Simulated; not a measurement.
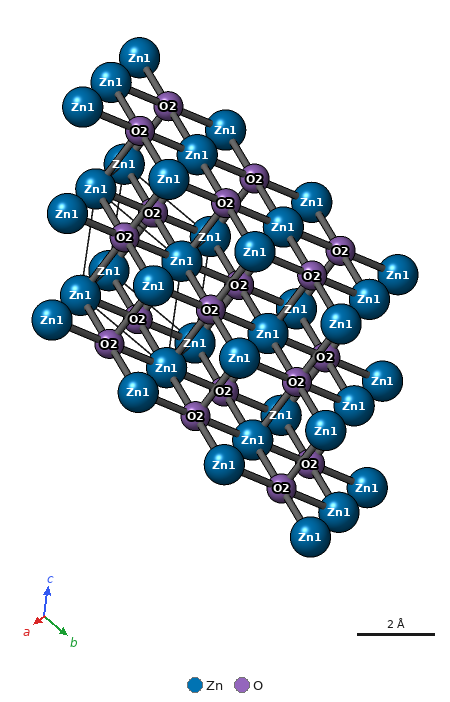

**Figure 1.** The structure as given in the input (ball-and-stick view of the cell of the calculation, repeated 2 × 3 × 2, seen slightly off an axis; atoms are numbered from 1 in the order of the input). Near neighbours in the crystal (not all of them lie inside the picture): Zn has 6 O at 2.01 to 2.17 Å; O has 6 Zn at 2.01 to 2.17 Å.

# Run report: ZnO, single-point calculation

System: ZnO (I4/mmm, 2 atoms in the cell).
Method: DFT PBE, scalar-relativistic, plane waves, PAW, no spin polarisation.

The structure was made by swapping elements on the sites of another compound; it need not be a known phase. It belongs to a series of runs on one base structure; here: Co replaced by Zn, lengths x 0.987, a random strain, with a shift of the atoms where the space group lets them move. Figures and captions count atoms from 1; the log counts them from 0 in places.

**What the program printed**
```
Engine: dft, x86_64-unknown-linux-gnu
Pseudopotentials: kind: paw
Pseudopotential: Zn, paw, valence charge 12, recommended cutoff 420 eV (normal), Zn.paw
Pseudopotential: O, paw, valence charge 6, recommended cutoff 420 eV (normal), O.paw
Functional definition: PBE
  parameter kappa = 0.804
  parameter beta = 0.06672455060314922
  exchange = pbe_x(kappa = kappa, mu = beta*pi^2/3)
  correlation = pbe_c(beta = beta)
Crystal: 2 atoms, lattice volume = 17.506 Å³
Basis set: ecut = 420 eV, 339 PW (Γ), exchange–correlation on 40×40×40 points (8 copies of the dense FFT grid, shifted against one another)
Bands: 13, of which v1, the nominal top of the filled ones, is band 9 counted from 1 (8 counted from 0)
Symmetry: 16 space group operations
Space group: I4/mmm (ITA 139), of the structure as read, at distance tolerance 2.6e-5 Å
k-points: 244 of 2744
Non-local potential: Zn, projectors of the file, l = 0: 2, l = 1: 2, l = 2: 3, l = 3: 1
Non-local potential: O, projectors of the file, l = 0: 2, l = 1: 2, l = 2: 1
PAW form: soft (Blöchl's): semilocal exchange-correlation on the pseudo side does not see the compensation charge
PAW one-centre angular grid: Zn, 590 points (default); XC on 64 Gauss nodes
PAW one-centre angular grid: O, 110 points (default); XC on 64 Gauss nodes
Initial density: superposition of atomic densities (neutral atoms: chi_scale 0, normalization atom), corrected by the library's trained network
Initial wavefunctions: pseudopotential atomic-orbital guess
Functional: x = pbe(κ = 0.804, μ = 0.2195149727645171), c = pbe(β = 0.06672455060314922)
SCF iter   1: F=—  HF=-3886.227258 eV  |F-HF|=—  |Δ(HF+E_count)|=         —  Δρ=2.50e-3  dr2=4.14e-4  ethr=1.77e-3  ⟨swp⟩=5.0  Hψ=17252  notcnv=0
preconditioner: auto → none  [insulator: Δε(μ)=1.237 eV  Ē_g=17.088 eV  σ=0.020 eV  W_gap=1.00  n_scr=8 (ndim 8)  ℏωp=37.7 eV  f_vac=0.000  D(μ)=0.00/eV (n_scr^D=0)  ε∞_Penn≈5.9]
SCF iter   2: F=—  HF=-3886.227655 eV  |F-HF|=—  |Δ(HF+E_count)|=   3.97e-4  Δρ=6.35e-4  dr2=1.55e-5  ethr=2.30e-6  ⟨swp⟩=2.0  Hψ=7941  notcnv=0
SCF iter   3: F=—  HF=-3886.227674 eV  |F-HF|=—  |Δ(HF+E_count)|=   1.93e-5  Δρ=4.85e-4  dr2=1.41e-5  ethr=8.61e-8  ⟨swp⟩=2.0  Hψ=5152  notcnv=0
SCF iter   4: F=—  HF=-3886.227702 eV  |F-HF|=—  |Δ(HF+E_count)|=   2.78e-5  Δρ=1.57e-4  dr2=1.24e-6  ethr=7.84e-8  ⟨swp⟩=1.8  Hψ=4975  notcnv=0
SCF iter   5: F=—  HF=-3886.227704 eV  |F-HF|=—  |Δ(HF+E_count)|=   1.65e-6  Δρ=3.66e-5  dr2=1.06e-7  ethr=6.87e-9  ⟨swp⟩=2.0  Hψ=5368  notcnv=0
SCF iter   6: F=-3886.227704 eV  HF=-3886.227704 eV  |F-HF|=1.18e-9  |Δ(HF+E_count)|=   3.60e-8  Δρ=4.72e-6  dr2=1.28e-9  ethr=5.56e-10  ⟨swp⟩=7.0  Hψ=16892  notcnv=0
SCF 1 converged in 6 iterations: F = -3886.227704 eV  dr2 = 1.28e-9
  greatest PAW one-centre occupation: 0.994 electrons in one spin orbital (limit 2), on the Zn atom at site 0 (counted from 0), in its partial waves of l = 2
```

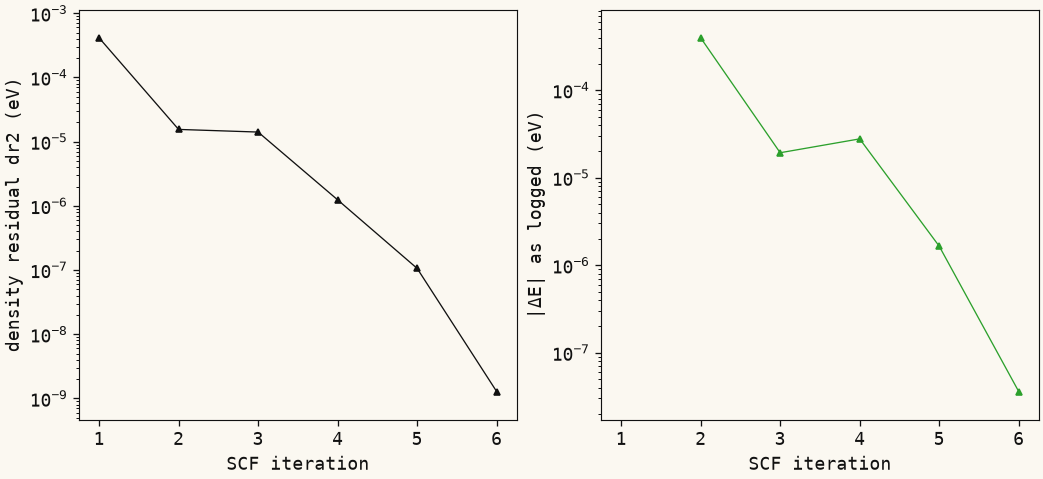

**Figure 2.** Convergence of the self-consistent field: density residual dr2 and size of the energy change against the SCF iteration. The residual falls at every step.

```
SCF converged after 6 iterations
Free energy (F): -3886.227704 eV
Harris-Foulkes:  -3886.227704 eV  (|F-HF|=1.18e-9)
Internal energy: -3886.227704 eV  (E = F + TS)
E sigma→0 (E₀):  -3886.227704 eV
Fermi energy:    13.099893 eV
--- Per-component energies (eV) ---
  E_band       = 111.601029
  E_kinetic    = 310.935068
  E_local      = -1622.643828  (includes V_loc(G=0)·N_el)
  E_nonlocal   = 670.740971
  E_hartree    = 671.705932
  E_xc         = -211.584627
  E_vxc        = -147.241201  (∫ρ·V_xc dr)
  E_paw        = -1992.720980  (= ΣΔE_a)
  E_vpaw       = -443.602591  (= ΣTr[D̂ρ^β])
  E_aug_tail   = 0.002001  (compensation charges beyond the density's cutoff)
  E_ewald      = -1712.662240
  E_smearing   = -0.000000  (= −TS)
  E_closure    = 0.000000  (closes the sum)
  Σ components = -3886.227704   (vs F -3886.227704, Δ=0.00e0)
--- Forces (eV/Å), atoms counted from 1 ---
  atom   1  Zn    -0.00000000     0.00000000    -0.00000000
  atom   2  O     -0.00000000     0.00000000     0.00000000
  max |Σ_I F_I| component: 7.89e-31 eV/Å
--- Stress (GPa, compression-positive) ---
       42.951676       0.000000       0.000000
        0.000000      42.951676      -0.000000
        0.000000       0.000000      23.912893
  P = ⅓ Tr σ = 36.6054 GPa (366.054 kbar)
--- Band table (eV; the first three rows and the last of 244) ---
  k-point 0: bands = ["-7.5810", "6.9042", "7.0681", "7.0681", "7.1617", "7.3702", "10.1843", "10.1843", "10.5386", "13.7155", "30.5612", "30.6895", "30.9352"]
  k-point 1: bands = ["-7.4819", "6.8866", "6.9986", "7.0378", "7.0451", "7.2352", "9.9721", "10.1669", "10.5391", "14.4263", "28.6886", "29.3713", "30.0601"]
  k-point 2: bands = ["-7.2030", "6.2696", "6.8572", "6.9529", "7.0022", "7.2594", "9.7350", "10.0864", "10.5017", "15.9099", "26.9613", "28.1303", "29.1364"]
  k-point 243: bands = ["-5.9470", "5.4810", "6.4463", "7.5513", "7.6677", "7.6677", "8.0364", "8.9007", "8.9007", "17.1617", "22.8324", "24.3782", "29.4727"]
--- Löwdin populations: 2 sites ---
  site symbol       q [e]
     0     Zn     10.5728
     1      O      7.2690
  spilling = 0.008790 (of n_electrons = 18.000000)
```

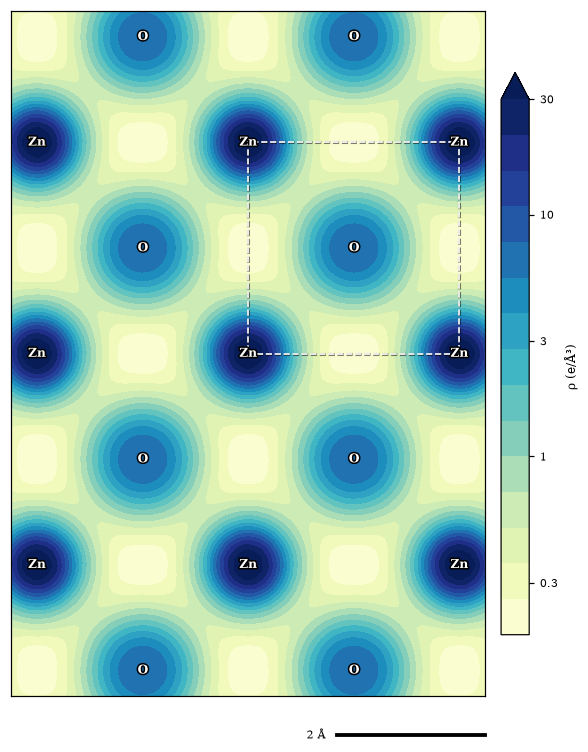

**Figure 3.** Valence pseudo-density on the (001) plane of the conventional cell. Atoms in the plane: Zn and O. Zn–O (2.01 Å): ρ at the midpoint is about 0.55 e/Å³. Away from the nuclei the density in this plane falls to 0.18 e/Å³ at its lowest. In a PAW calculation such maps are meaningful between the atoms, not at the nuclei.

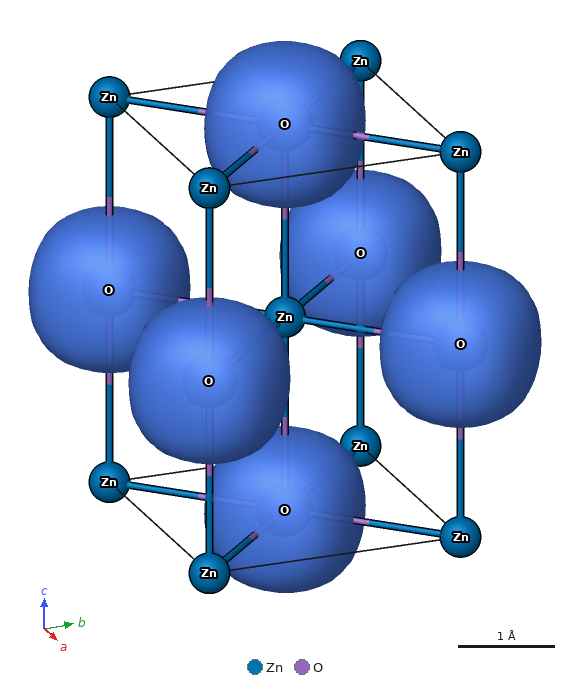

**Figure 4.** Isosurface of the electron localisation function at 0.6 (blue), seen at an oblique angle. Core shells and regions of very low density are left out. Sticks mark near contacts. The outline is the cell set on symmetry axes. Along the contacts the grid gives the following. Zn–O (2.01 Å): the ELF is about 0.20 at the midpoint. Zn–O (2.17 Å): the ELF peaks at about 0.80 in the valence shell of O, 0.6 Å from its nucleus, and drops to about 0.10 between the two atoms.

The run was set up as follows.

**The input**
```yaml
crystal:
  lattice:
    - [-1.41975561, 1.41975561, 2.1712183048]
    - [1.41975561, -1.41975561, 2.1712183048]
    - [1.41975561, 1.41975561, -2.1712183048]
  atoms:
    - { symbol: Zn, position: [0.0, 0.0, 0.0] }
    - { symbol: O, position: [0.5, 0.5, 0.0] }
basis:
  ecutwfc: 420
kpoints:
  mp_grid: { grid: [14, 14, 14] }
hamiltonian:
  xc: pbe
scf:
  occupations: { method: gaussian, width: 0.02 }
output:
  forces: true
  stress: true
  eigenvalues: true
  populations: true
  write_density: true
  write_potential: true
  elf: true
  volumetric_format: npy
```

Launched with:
```bash
dft run input.yaml --threads 1 --pin off --max-ram 2560MiB --backend cpu --events-out ev --progress --plain --runs-dir out
```

**Summary**

- outcome: converged
- space group (tolerance 0.01 Å): I4/mmm (139)
- electrons treated: 18
- free energy: −3886.2277 eV
- Fermi energy: 13.100 eV
- gap on the k-point mesh: 1.23 eV
- pressure: 36.61 GPa
- largest force (length of the vector): under 0.001 eV/Å
- hardware: 1 thread of Intel Xeon (Sapphire Rapids), 16 GiB of memory available, shared host
- wall time: 3.5 s
- peak memory: 0.38 GiB

The cell is under a pressure of 37 GPa at this level, so it is not at its volume of zero pressure.
